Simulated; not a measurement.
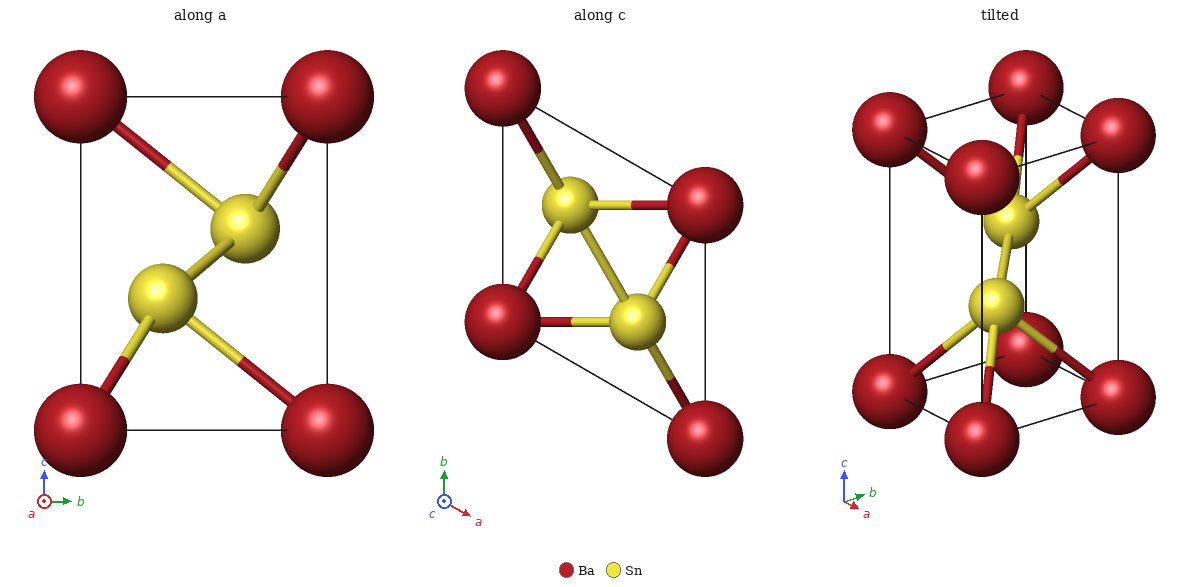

Structure drawing (ball-and-stick), viewed along the a axis, along the c axis and slightly off an axis. Lines trace the edges of the conventional unit cell.

Cell: a = 4.76 Å, b = 4.76 Å, c = 5.57 Å, α = 90.00°, β = 90.00°, γ = 120.00°.

Connected in the drawing: Ba–Sn up to 3.95 Å, Sn–Sn up to 3.34 Å (cut-off distances).

### Which compound is drawn?

BaSn2. The cell holds 1 Ba, 2 Sn, counting shared atoms by their share.

### Determine the space group.

P-3m1 (No. 164), with Ba on 1a and Sn on 2d.

### Does the bonding give isolated units, chains, sheets or a framework?

With all bonds counted the structure is a three-dimensional framework. Leaving out the bonds to Ba, what remains is Sn layers parallel to (001).

Provenance: a measured structure from the Crystallography Open Database. The picture shows the end point of a geometry optimisation with DFT PBE, scalar-relativistic, plane waves, PAW.

Timing: a run of the PBE cell relaxation behind this (3 atoms in its input) needed 34 s of wall time on one thread (processor not recorded). The program was a development build.
